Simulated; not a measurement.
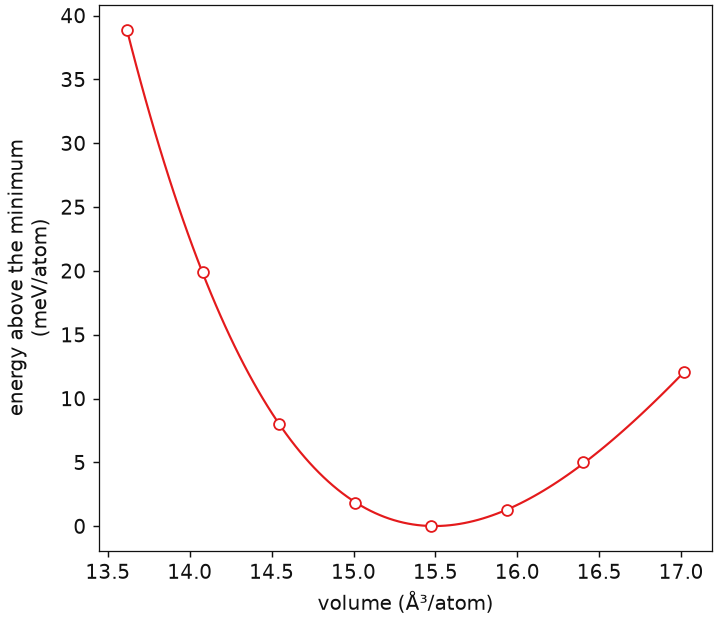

The figure shows the energy above the minimum against volume for FeS, space group P4/nmm (No. 129).

Structure:
```
Fe S
1.0
     3.56582    0.00000    0.00000
     0.00000    3.56582    0.00000
     0.00000    0.00000    4.86756
Fe S
2 2
Direct
  0.00000 0.00000 0.00000
  0.50000 0.50000 0.00000
  0.50000 0.00000 0.24902
  0.00000 0.50000 0.75098
```

Calculation: third-order Birch-Murnaghan fit to density functional energies at scaled volumes of the given relaxed cell, shape and atoms relaxed at each volume (as far as symmetry leaves them free); energies count from the fitted minimum; plane waves with PAW datasets, Γ-centred k mesh. Level: PBE with D3(BJ), no spin polarisation.

wave cutoff 420 eV; k mesh 12×12×10; occupations Gaussian; smearing width 0.1 eV.

From this curve and the settings, what does the calculation give for the pressure at the same points?

The pressure falls from 8.00 GPa at volume 13.616 Å³/atom to −2.10 GPa at 17.020 Å³/atom, and changes sign near 15.47 Å³/atom.

```tsv
volume (Å³/atom)	pressure (GPa)
13.616	8.00
14.080	5.26
14.544	3.10
15.009	1.37
15.473	0.00
15.937	-0.95
16.401	-1.60
17.020	-2.10
```

Note: no spin polarisation, a magnetic state may lie lower; pressure derivative unusual.

Wall time of the runs with 4 atoms in the input, where recorded: PBE+D3(BJ) cell relaxation, 33 s; PBE+D3(BJ) fixed-volume relaxation (7 runs), 33 to 52 s each. They ran on one thread of Intel Xeon 6975P-C (Granite Rapids). Each time covers all that its run computed. The hosts were shared, so the times are rough. The program was a development build.
